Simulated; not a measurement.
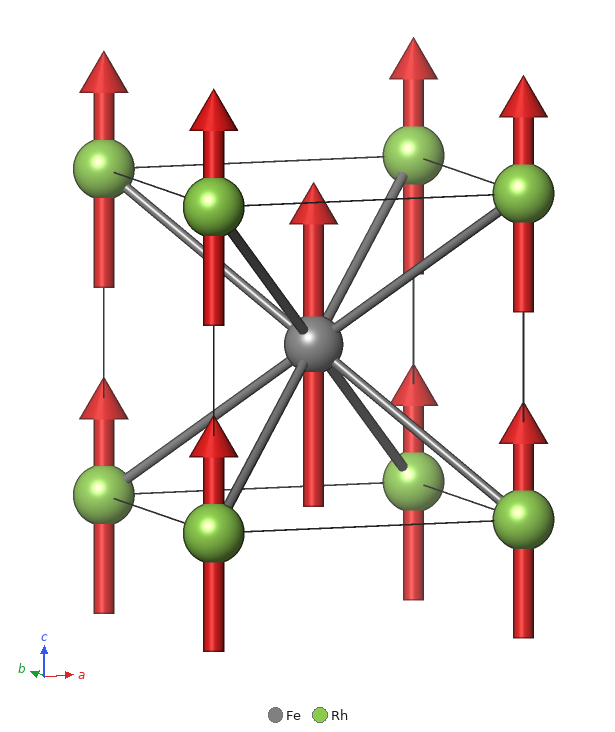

The image is a ball-and-stick drawing of a crystal, viewed slightly off an axis. Thin lines show the simulation cell, with boundary atoms drawn in all their periodic places. Arrows are the site magnetic moments above 0.25 μB; longer means larger, and red and blue are up and down (without spin-orbit coupling the axis itself is arbitrary).

This is the state reached for FeRh. Theory: DFT PBE, scalar-relativistic, plane waves, PAW. Numerical settings: plane waves up to 420 eV, a 14×14×14 mesh of k-points, Gaussian smearing of 0.1 eV, collinear spins.

> Which kind of magnetic order is this?

Ferromagnetic (within this cell). Site moments: 1 Fe +3.2 μB and 1 Rh +1.0 μB. The net spin moment of the whole cell is 4.2 μB.

The cell started as a structure listed in the Materials Project, with elements exchanged, so it need not be a known form of the compound. The cell was then strained or its atoms displaced on purpose. It went into a calculation with the program.

At this level of theory the cell isn't at rest (compressed, at 11 GPa), so its distances can differ from those at equilibrium, the more so the softer the solid, and its magnetic state may change on relaxation.

The PBE single point behind this (2 atoms in its input) took 27 s of wall time on one thread (processor not recorded). Launch command: `dft run input.yaml --threads 1 --pin off --max-ram 1331MiB --backend cpu --events-out ev --progress --plain --runs-dir out`. The program was a development build.
